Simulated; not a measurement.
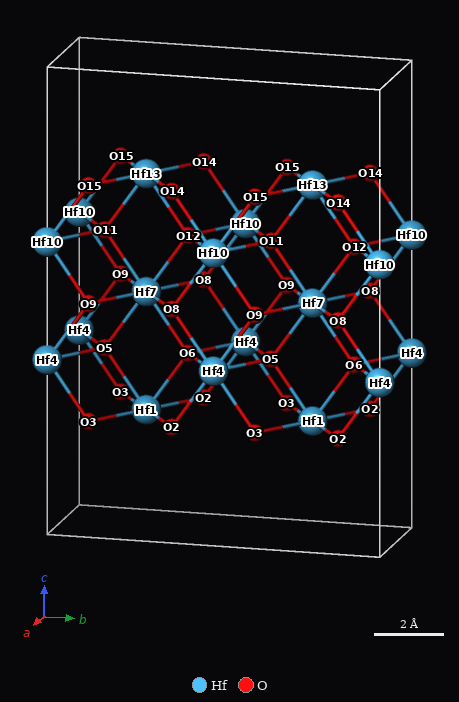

Figure 1. The starting structure (ball-and-stick view of the 1 × 2 repeat of the cell, with the vacuum cut short, seen slightly off an axis; atoms are numbered from 1 in the order of the input). An atom can appear more than once, as a periodic image.

## HfO₂: geometry relaxation (part 1 of 3)

System: HfO₂ (slab, 15 atoms in the cell).
Method: DFT PBEsol, scalar-relativistic, plane waves, PAW, no spin polarisation.

The structure derives from an entry of the Crystallography Open Database. The input holds or restrains some coordinates. It belongs to a series of runs on one base structure; here: clean slab, lower half held. Figures and captions count atoms from 1; the log counts them from 0 in places.

The input:
```yaml
crystal:
  lattice:
    - [3.5665804214, 0.0, 0.0]
    - [0.0, 5.0439064032, 0.0]
    - [0.0, 0.0, 24.1331608428]
  atoms:
    - { symbol: Hf, position: [0.5, 0.5, 0.3522124622] }
    - { symbol: O, position: [0.0, 0.75, 0.3522124622] }
    - { symbol: O, position: [0.0, 0.25, 0.3522124622] }
    - { symbol: Hf, position: [0.0, 0.0, 0.4261062311] }
    - { symbol: O, position: [0.5, 0.25, 0.4261062311] }
    - { symbol: O, position: [0.5, 0.75, 0.4261062311] }
    - { symbol: Hf, position: [0.5, 0.5, 0.5] }
    - { symbol: O, position: [0.0, 0.75, 0.5] }
    - { symbol: O, position: [0.0, 0.25, 0.5] }
    - { symbol: Hf, position: [0.0, 0.0, 0.5738937689] }
    - { symbol: O, position: [0.5, 0.25, 0.5738937689] }
    - { symbol: O, position: [0.5, 0.75, 0.5738937689] }
    - { symbol: Hf, position: [0.5, 0.5, 0.6477875378] }
    - { symbol: O, position: [0.0, 0.75, 0.6477875378] }
    - { symbol: O, position: [0.0, 0.25, 0.6477875378] }
basis:
  ecutwfc: 420
kpoints:
  mp_grid: { grid: [8, 5, 1] }
hamiltonian:
  xc: pbesol
scf:
  occupations: { method: gaussian, width: 0.05 }
output:
  forces: true
  eigenvalues: true
  write_density: true
  write_potential: true
  elf: true
  volumetric_format: npy
relax:
  adjacent_minimum: "off"
  f_tol: 0.03
  max_steps: 70
  constraints: [{ sites: [0, 1, 2, 3, 4, 5] }]
efield:
  axis: 3
  dipole_correction: true
  ramp_width: 0.04
```

Run as:
```bash
dft run input.yaml --threads 2 --pin off --max-ram 5120MiB --backend cpu --events-out ev --progress --plain --runs-dir out
```

Log:
```
Engine: dft, aarch64-unknown-linux-gnu
Pseudopotentials: kind: paw
Pseudopotential: Hf, paw, valence charge 26, recommended cutoff 420 eV (normal), Hf.paw
Pseudopotential: O, paw, valence charge 6, recommended cutoff 420 eV (normal), O.paw
Functional definition: PBEsol
  exchange = pbesol_x
  correlation = pbesol_c
Crystal: 15 atoms, lattice volume = 434.143 Å³
Basis set: ecut = 420 eV, 8439 PW (Γ), exchange–correlation on 48×72×324 points (8 copies of the dense FFT grid, shifted against one another)
Bands: 114, of which v1, the nominal top of the filled ones, is band 95 counted from 1 (94 counted from 0)
Symmetry: 4 space group operations
k-points: 15 of 40
Non-local potential: Hf, projectors of the file, l = 0: 3, l = 1: 2, l = 2: 2, l = 3: 3
Non-local potential: O, projectors of the file, l = 0: 2, l = 1: 2, l = 2: 1
PAW form: soft (Blöchl's): semilocal exchange-correlation on the pseudo side does not see the compensation charge
PAW frozen core: Hf, regenerated for the run's functional, and the local potential with it (the file was generated under x = pbe(κ = 0.804, μ = 0.2195149727645171), c = pbe(β = 0.06672455060314922))
PAW frozen core: O, regenerated for the run's functional, and the local potential with it (the file was generated under x = pbe(κ = 0.804, μ = 0.2195149727645171), c = pbe(β = 0.06672455060314922))
PAW one-centre angular grid: Hf, 590 points (default); XC on 64 Gauss nodes
PAW one-centre angular grid: O, 110 points (default); XC on 64 Gauss nodes
Initial density: superposition of atomic densities (neutral atoms: chi_scale 0, normalization atom), corrected by the library's trained network
Initial wavefunctions: pseudopotential atomic-orbital guess
Functional: x = pbesol(κ = 0.804, μ = 0.12345679012345678), c = pbesol(β = 0.046)
SCF iter   1: F=—  HF=-83620.461503 eV  |F-HF|=—  |Δ(HF+E_count)|=         —  Δρ=9.20e-3  dr2=3.05e-1  ethr=1.77e-3  p=0.000 e·Å  D=4.65e-13 V/Å  ΔV_dip=-0.00 eV  dr2_dipole=1.96e-9  V_vac-E_F(+/−)=3.15/3.15 eV  ⟨swp⟩=6.2  Hψ=6391  notcnv=0  defer=31
efield: sawtooth ramp at fractional position 0.9800 (placed from the atoms, in the widest stretch of the axis that holds none; the zero of the levels goes with the place), width 0.0400; the density the first Hamiltonian is built on has a dipole p = 0.000 e·Å; the dipole correction subtracts the counter field D = 4.65e-13 V/Å, which shifts the + side's vacuum level by -0.00 eV against the − side's; the planar-averaged density in the ramp window peaks in size at 8.9e-6 e/Å³
preconditioner: auto → Resta (q_TF=auto, 2.377 Å⁻¹)  ε∞=3.0  [insulator: Δε(μ)=1.675 eV  Ē_g=17.002 eV  σ=0.050 eV  W_gap=1.00  n_scr=102 (ndim 8)  ℏωp=23.9 eV  f_vac=0.594  D(μ)=0.00/eV (n_scr^D=0)  ε∞_Penn≈3.0  vacuum switching on, ρ_ref=2.1e-2 e/Å³]
SCF iter   2: F=—  HF=-83620.403769 eV  |F-HF|=—  |Δ(HF+E_count)|=   5.77e-2  Δρ=2.58e-3  dr2=3.24e-2  ethr=1.61e-4  p=0.000 e·Å  D=9.41e-6 V/Å  ΔV_dip=-0.00 eV  dr2_dipole=6.37e-10  V_vac-E_F(+/−)=3.01/3.01 eV  ⟨swp⟩=2.9  Hψ=3254  notcnv=0  defer=172
SCF iter   3: F=—  HF=-83620.400095 eV  |F-HF|=—  |Δ(HF+E_count)|=   3.67e-3  Δρ=1.13e-3  dr2=5.49e-3  ethr=1.71e-5  p=0.000 e·Å  D=5.48e-6 V/Å  ΔV_dip=-0.00 eV  dr2_dipole=2.22e-10  V_vac-E_F(+/−)=2.88/2.88 eV  ⟨swp⟩=2.0  Hψ=2775  notcnv=0  defer=172
SCF iter   4: F=—  HF=-83620.400742 eV  |F-HF|=—  |Δ(HF+E_count)|=   6.47e-4  Δρ=3.86e-4  dr2=1.03e-3  ethr=2.89e-6  p=0.000 e·Å  D=2.42e-7 V/Å  ΔV_dip=-0.00 eV  dr2_dipole=6.74e-12  V_vac-E_F(+/−)=2.77/2.77 eV  ⟨swp⟩=2.0  Hψ=2681  notcnv=0  defer=172
SCF iter   5: F=—  HF=-83620.400743 eV  |F-HF|=—  |Δ(HF+E_count)|=   1.39e-7  Δρ=1.47e-4  dr2=1.04e-4  ethr=5.43e-7  p=-0.000 e·Å  D=-1.17e-7 V/Å  ΔV_dip=0.00 eV  dr2_dipole=4.90e-12  V_vac-E_F(+/−)=2.72/2.72 eV  ⟨swp⟩=2.0  Hψ=2943  notcnv=0  defer=172
SCF iter   6: F=-83620.400774 eV  HF=-83620.400761 eV  |F-HF|=1.37e-5  |Δ(HF+E_count)|=   1.80e-5  Δρ=6.91e-5  dr2=1.66e-5  ethr=1.18e-8  p=0.000 e·Å  D=8.85e-8 V/Å  ΔV_dip=-0.00 eV  dr2_dipole=3.75e-12  V_vac-E_F(+/−)=2.71/2.71 eV  ⟨swp⟩=21.1  Hψ=20067  notcnv=0
SCF 1 converged in 6 iterations: F = -83620.400774 eV  dr2 = 1.66e-5
  greatest PAW one-centre occupation: 0.999 electrons in one spin orbital (limit 2), on the Hf atom at site 6 (counted from 0), in its partial waves of l = 3
relax step   1: F+E_penalty+E_count = -83620.40077420 eV  Δ(F+E_penalty+E_count) = +0.000e0 eV  max|allowed force component| = 4.355e0 eV/Å  Δτ_max = 0.0000 Å  (6 SCF iters, dr2 threshold 2.25e-5 eV, accepted)
Initial density: handed on by an earlier stage of this run
Initial wavefunctions: those handed on with the density
iter 1 solved again at ethr=2.10e-4 eV; its pass at ethr=3.10e-3 eV (dr2=4.00e-1 eV) is discarded
SCF iter   1: F=—  HF=-83621.114890 eV  |F-HF|=—  |Δ(HF+E_count)|=         —  Δρ=7.51e-3  dr2=3.99e-1  ethr=2.10e-4  p=-0.000 e·Å  D=-8.19e-9 V/Å  ΔV_dip=0.00 eV  dr2_dipole=3.64e-2  V_vac-E_F(+/−)=2.68/2.68 eV  ⟨swp⟩=1.7  Hψ=6345  notcnv=0  defer=180
efield: sawtooth ramp at fractional position 0.9800 (handed on by an earlier solve), width 0.0400; the density the first Hamiltonian is built on has a dipole p = -0.000 e·Å; the dipole correction subtracts the counter field D = -8.19e-9 V/Å, which shifts the + side's vacuum level by +0.00 eV against the − side's; the planar-averaged density in the ramp window peaks in size at 6.8e-6 e/Å³
preconditioner: auto → Resta (q_TF=auto, 2.377 Å⁻¹)  ε∞=2.9  [insulator: Δε(μ)=1.761 eV  Ē_g=17.185 eV  σ=0.050 eV  W_gap=1.00  n_scr=102 (ndim 8)  ℏωp=23.9 eV  f_vac=0.598  D(μ)=0.00/eV (n_scr^D=0)  ε∞_Penn≈2.9  vacuum switching on, ρ_ref=2.1e-2 e/Å³]
SCF iter   2: F=—  HF=-83621.033767 eV  |F-HF|=—  |Δ(HF+E_count)|=   8.11e-2  Δρ=4.15e-3  dr2=6.11e-2  ethr=2.10e-4  p=-0.092 e·Å  D=-3.82e-2 V/Å  ΔV_dip=0.92 eV  dr2_dipole=1.84e-4  V_vac-E_F(+/−)=3.43/2.51 eV  ⟨swp⟩=3.9  Hψ=3560  notcnv=0  defer=187
SCF iter   3: F=—  HF=-83621.031790 eV  |F-HF|=—  |Δ(HF+E_count)|=   1.98e-3  Δρ=2.05e-3  dr2=1.82e-2  ethr=3.21e-5  p=-0.108 e·Å  D=-4.48e-2 V/Å  ΔV_dip=1.08 eV  dr2_dipole=1.42e-3  V_vac-E_F(+/−)=3.70/2.62 eV  ⟨swp⟩=3.1  Hψ=3153  notcnv=0  defer=178
SCF iter   4: F=—  HF=-83621.029269 eV  |F-HF|=—  |Δ(HF+E_count)|=   2.52e-3  Δρ=7.24e-4  dr2=2.37e-3  ethr=9.60e-6  p=-0.127 e·Å  D=-5.30e-2 V/Å  ΔV_dip=1.28 eV  dr2_dipole=1.30e-6  V_vac-E_F(+/−)=3.84/2.56 eV  ⟨swp⟩=2.1  Hψ=3128  notcnv=0  defer=176
SCF iter   5: F=—  HF=-83621.029455 eV  |F-HF|=—  |Δ(HF+E_count)|=   1.86e-4  Δρ=2.61e-4  dr2=2.95e-4  ethr=1.25e-6  p=-0.133 e·Å  D=-5.55e-2 V/Å  ΔV_dip=1.34 eV  dr2_dipole=2.35e-6  V_vac-E_F(+/−)=3.91/2.57 eV  ⟨swp⟩=2.8  Hψ=2836  notcnv=0  defer=176
SCF iter   6: F=-83621.029507 eV  HF=-83621.029508 eV  |F-HF|=1.45e-6  |Δ(HF+E_count)|=   5.29e-5  Δρ=9.60e-5  dr2=3.65e-5  ethr=5.26e-8  p=-0.135 e·Å  D=-5.62e-2 V/Å  ΔV_dip=1.36 eV  dr2_dipole=7.15e-7  V_vac-E_F(+/−)=3.93/2.57 eV  ⟨swp⟩=23.1  Hψ=22163  notcnv=0
SCF 2 converged in 6 iterations: F = -83621.029507 eV  dr2 = 3.65e-5
  Residual-converged pass: ⟨swp⟩=1.0  Hψ=1770  notcnv=0  max |occ|·‖R‖ = 7.1e-9 eV (tolerance 1.0e-8 eV)  dr2=3.65e-5  dr2_onsite=2.00e-5  max |Δocc| = 9.8e-120
relax step   2: F+E_penalty+E_count = -83621.02950678 eV  Δ(F+E_penalty+E_count) = -6.287e-1 eV  max|allowed force component| = 1.457e0 eV/Å  Δτ_max = 0.1978 Å  (6 SCF iters, dr2 threshold 1.00e-4 eV, accepted)
SCF iter   1: F=—  HF=-83621.142290 eV  |F-HF|=—  |Δ(HF+E_count)|=         —  Δρ=2.43e-3  dr2=5.46e-2  ethr=1.78e-4  p=-0.135 e·Å  D=-5.62e-2 V/Å  ΔV_dip=1.36 eV  dr2_dipole=2.57e-3  V_vac-E_F(+/−)=4.03/2.67 eV  ⟨swp⟩=3.1  Hψ=3422  notcnv=0  defer=176
efield: sawtooth ramp at fractional position 0.9800 (handed on by an earlier solve), width 0.0400; the density the first Hamiltonian is built on has a dipole p = -0.135 e·Å; the dipole correction subtracts the counter field D = -5.62e-2 V/Å, which shifts the + side's vacuum level by +1.36 eV against the − side's; the planar-averaged density in the ramp window peaks in size at 6.8e-6 e/Å³
preconditioner: auto → Resta (q_TF=auto, 2.377 Å⁻¹)  ε∞=2.9  [insulator: Δε(μ)=1.753 eV  Ē_g=17.262 eV  σ=0.050 eV  W_gap=1.00  n_scr=102 (ndim 8)  ℏωp=23.9 eV  f_vac=0.599  D(μ)=0.00/eV (n_scr^D=0)  ε∞_Penn≈2.9  vacuum switching on, ρ_ref=2.2e-2 e/Å³]
SCF iter   2: F=—  HF=-83621.128721 eV  |F-HF|=—  |Δ(HF+E_count)|=   1.36e-2  Δρ=1.30e-3  dr2=6.19e-3  ethr=2.88e-5  p=-0.114 e·Å  D=-4.75e-2 V/Å  ΔV_dip=1.15 eV  dr2_dipole=4.68e-6  V_vac-E_F(+/−)=3.81/2.67 eV  ⟨swp⟩=2.1  Hψ=2381  notcnv=0  defer=194
SCF iter   3: F=—  HF=-83621.127310 eV  |F-HF|=—  |Δ(HF+E_count)|=   1.41e-3  Δρ=6.53e-4  dr2=2.18e-3  ethr=3.26e-6  p=-0.113 e·Å  D=-4.73e-2 V/Å  ΔV_dip=1.14 eV  dr2_dipole=5.74e-5  V_vac-E_F(+/−)=3.81/2.67 eV  ⟨swp⟩=2.8  Hψ=2782  notcnv=0  defer=194
SCF iter   4: F=—  HF=-83621.126951 eV  |F-HF|=—  |Δ(HF+E_count)|=   3.59e-4  Δρ=2.22e-4  dr2=1.69e-4  ethr=1.15e-6  p=-0.111 e·Å  D=-4.63e-2 V/Å  ΔV_dip=1.12 eV  dr2_dipole=1.96e-6  V_vac-E_F(+/−)=3.79/2.67 eV  ⟨swp⟩=2.0  Hψ=2568  notcnv=0  defer=194
SCF iter   5: F=-83621.126962 eV  HF=-83621.126961 eV  |F-HF|=1.81e-6  |Δ(HF+E_count)|=   9.70e-6  Δρ=7.40e-5  dr2=1.84e-5  ethr=5.26e-8  p=-0.112 e·Å  D=-4.66e-2 V/Å  ΔV_dip=1.12 eV  dr2_dipole=5.39e-13  V_vac-E_F(+/−)=3.80/2.67 eV  ⟨swp⟩=21.1  Hψ=21152  notcnv=0
SCF 3 converged in 5 iterations: F = -83621.126962 eV  dr2 = 1.84e-5
  Residual-converged pass: ⟨swp⟩=1.0  Hψ=1770  notcnv=0  max |occ|·‖R‖ = 7.0e-9 eV (tolerance 1.0e-8 eV)  dr2=1.84e-5  dr2_onsite=2.45e-6  max |Δocc| = 4.9e-178
relax step   3: F+E_penalty+E_count = -83621.12696239 eV  Δ(F+E_penalty+E_count) = -9.746e-2 eV  max|allowed force component| = 7.335e-1 eV/Å  Δτ_max = 0.0371 Å  (5 SCF iters, dr2 threshold 1.00e-4 eV, accepted)
SCF iter   1: F=—  HF=-83621.170953 eV  |F-HF|=—  |Δ(HF+E_count)|=         —  Δρ=2.36e-3  dr2=2.93e-2  ethr=2.80e-4  p=-0.112 e·Å  D=-4.66e-2 V/Å  ΔV_dip=1.12 eV  dr2_dipole=1.20e-3  V_vac-E_F(+/−)=3.80/2.67 eV  ⟨swp⟩=3.5  Hψ=3407  notcnv=0  defer=198
efield: sawtooth ramp at fractional position 0.9800 (handed on by an earlier solve), width 0.0400; the density the first Hamiltonian is built on has a dipole p = -0.112 e·Å; the dipole correction subtracts the counter field D = -4.66e-2 V/Å, which shifts the + side's vacuum level by +1.12 eV against the − side's; the planar-averaged density in the ramp window peaks in size at 7.3e-6 e/Å³
preconditioner: auto → Resta (q_TF=auto, 2.377 Å⁻¹)  ε∞=2.9  [insulator: Δε(μ)=1.757 eV  Ē_g=17.244 eV  σ=0.050 eV  W_gap=1.00  n_scr=102 (ndim 8)  ℏωp=23.9 eV  f_vac=0.599  D(μ)=0.00/eV (n_scr^D=0)  ε∞_Penn≈2.9  vacuum switching on, ρ_ref=2.2e-2 e/Å³]
SCF iter   2: F=—  HF=-83621.163546 eV  |F-HF|=—  |Δ(HF+E_count)|=   7.41e-3  Δρ=1.35e-3  dr2=5.25e-3  ethr=1.54e-5  p=-0.097 e·Å  D=-4.06e-2 V/Å  ΔV_dip=0.98 eV  dr2_dipole=8.16e-6  V_vac-E_F(+/−)=3.65/2.67 eV  ⟨swp⟩=2.1  Hψ=2478  notcnv=0  defer=191
SCF iter   3: F=—  HF=-83621.162602 eV  |F-HF|=—  |Δ(HF+E_count)|=   9.44e-4  Δρ=6.40e-4  dr2=2.27e-3  ethr=2.76e-6  p=-0.097 e·Å  D=-4.03e-2 V/Å  ΔV_dip=0.97 eV  dr2_dipole=6.36e-5  V_vac-E_F(+/−)=3.64/2.67 eV  ⟨swp⟩=2.0  Hψ=2635  notcnv=0  defer=191
SCF iter   4: F=—  HF=-83621.162208 eV  |F-HF|=—  |Δ(HF+E_count)|=   3.94e-4  Δρ=2.14e-4  dr2=1.48e-4  ethr=1.20e-6  p=-0.094 e·Å  D=-3.91e-2 V/Å  ΔV_dip=0.94 eV  dr2_dipole=5.88e-7  V_vac-E_F(+/−)=3.62/2.67 eV  ⟨swp⟩=2.0  Hψ=2572  notcnv=0  defer=191
SCF iter   5: F=-83621.162210 eV  HF=-83621.162210 eV  |F-HF|=3.36e-8  |Δ(HF+E_count)|=   1.70e-6  Δρ=6.13e-5  dr2=1.25e-5  ethr=3.17e-8  p=-0.094 e·Å  D=-3.91e-2 V/Å  ΔV_dip=0.94 eV  dr2_dipole=1.76e-8  V_vac-E_F(+/−)=3.62/2.67 eV  ⟨swp⟩=20.7  Hψ=21879  notcnv=0
SCF 4 converged in 5 iterations: F = -83621.162210 eV  dr2 = 1.25e-5
  Residual-converged pass: ⟨swp⟩=1.0  Hψ=1770  notcnv=0  max |occ|·‖R‖ = 7.0e-9 eV (tolerance 1.0e-8 eV)  dr2=1.25e-5  dr2_onsite=1.85e-6  max |Δocc| = 1.5e-144
  greatest PAW one-centre occupation: 0.999 electrons in one spin orbital (limit 2), on the Hf atom at site 3 (counted from 0), in its partial waves of l = 3
relax step   4: F+E_penalty+E_count = -83621.16221021 eV  Δ(F+E_penalty+E_count) = -3.525e-2 eV  max|allowed force component| = 8.896e-2 eV/Å  Δτ_max = 0.0557 Å  (5 SCF iters, dr2 threshold 6.02e-5 eV, accepted)
```

A run of the PBEsol relaxation behind this (15 atoms in its input) took 5 min on 2 threads of Arm Neoverse V1, with a peak memory of 1.2 GiB. The host was shared, so the time is rough. The program was a development build.
